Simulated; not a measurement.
The structure in question:

```
CELL_PARAMETERS angstrom
4.62538 0.00000 0.00000
0.00000 4.62538 0.00000
0.00000 0.00000 4.62538
ATOMIC_POSITIONS crystal
Zr 0.00000 0.00000 0.00000
O 0.50000 0.00000 0.00000
Zr 0.00000 0.50000 0.50000
O 0.50000 0.50000 0.50000
Zr 0.50000 0.00000 0.50000
O 0.00000 0.00000 0.50000
Zr 0.50000 0.50000 0.00000
O 0.00000 0.50000 0.00000
```

Interpret the file: composition, symmetry and coordination.

Chemical formula ZrO. Its lattice is face-centred cubic, its space group Fm-3m (No. 225). The structure is of the kind named rock salt (NaCl type). It has 8 atoms to the cell (4 Zr, 4 O). Zr is linked to six O in an octahedral arrangement at 2.31 Å. The neighbours of O are six Zr in an octahedral arrangement at 2.31 Å. Not all metal-metal contacts are counted. The bonds build a three-dimensional framework.

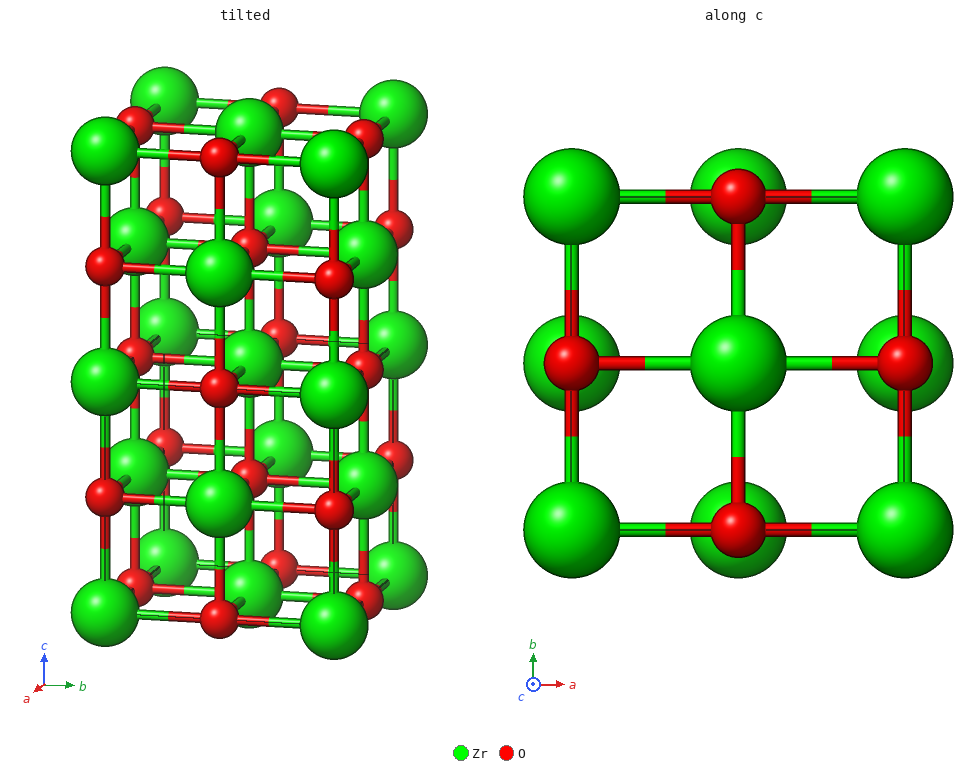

Drawn in the ball-and-stick manner and seen slightly off an axis and along the c axis. A block of 1×1×2 cells is shown, with one conventional unit cell in solid outline.

The structure was taken from a structure listed in the Materials Project. Earlier steps of the study may have refined or changed the cell and positions. An electronic-structure calculation with the program was run on it.

Time and hardware: the revPBE single point behind this (2 atoms in its input) needed 4.3 s of wall time on one thread (processor not recorded). Command: `dft run input.yaml --threads 1 --pin off --max-ram 1331MiB --backend cpu --events-out ev --progress --plain --runs-dir out`. The program was a development build.
